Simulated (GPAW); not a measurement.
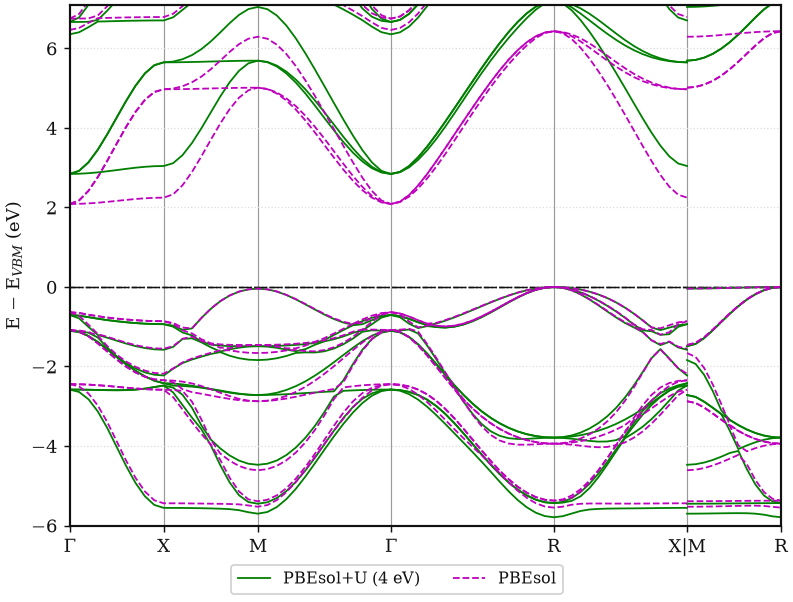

Band structures of cubic perovskite-type KTaO3, space group Pm-3m, 5 atoms in the cell (cubic a = 3.988 Å), by two methods on the same cell. Each is counted from its own valence-band top.

**What changes from one method to the other?**

PBEsol+U (4 eV) gives a gap of 2.84 eV along the path and PBEsol gives a gap of 2.09 eV along the path. Over the top 3 filled bands the two differ by 0.03 eV on average.

Settings. PBEsol+U (4 eV): Ta d U = 4 eV, PAW data sets generated in the run's folder for this functional, no spin polarisation, no spin-orbit coupling, 7×7×7 k mesh, 800 eV cutoff, Fermi-Dirac smearing of 0.05 eV (GPAW 26.7.0). PBEsol: PAW data sets generated in the run's folder for this functional, no spin polarisation, no spin-orbit coupling, 7×7×7 k mesh, 800 eV cutoff, Fermi-Dirac smearing of 0.05 eV (GPAW).

Bands are joined in order of energy. Spin-orbit coupling is left out, which matters for Ta. LDA, GGA and most meta-GGA functionals understate gaps.

Wall time of the runs with 5 atoms in the input: PBEsol+U band structure, 5.1 min; PBEsol band structure, 5.6 min. They ran on one thread of Intel Xeon at 2.5 GHz (Skylake/Cascade Lake). Each time covers all that its run computed. The hosts were shared with other jobs.
